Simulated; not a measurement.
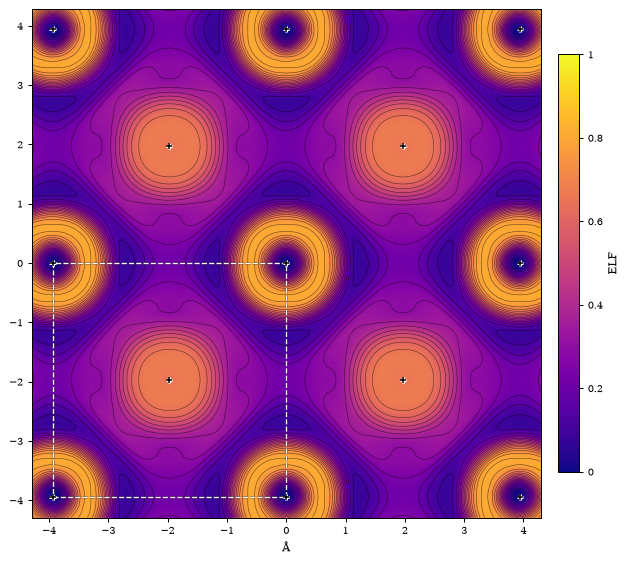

The ELF on a plane through atoms (crosses mark nuclei in the plane).

Method: DFT r2SCAN, scalar-relativistic, plane waves, PAW.

Candidates:
A. ZrH2, a = 3.52 Å, b = 3.52 Å, c = 4.43 Å, α = 90.00°, β = 90.00°, γ = 90.00°. Space group I4/mmm.
B. ZrPt3, a = 3.94 Å, b = 3.94 Å, c = 3.94 Å, α = 90.00°, β = 90.00°, γ = 90.00°. Space group Pm-3m; changed on purpose from its base cell (volume × 0.94); computed pressure about 17 GPa in this cell.

Q: Which system is this?

A: Candidate B: ZrPt3 on the (100) plane of the conventional cell, which holds Zr and Pt. Zr–Pt (2.79 Å): the ELF is about 0.25 at the midpoint (no localised pair shows between them).

Of two timed runs behind this (r2SCAN single point; inputs of 3 to 4 atoms), the shorter needed 20 s of wall time and the longer 63 s, on one thread of Arm Neoverse V1 or Arm Neoverse V2. The hosts were shared, and the program was a development build.
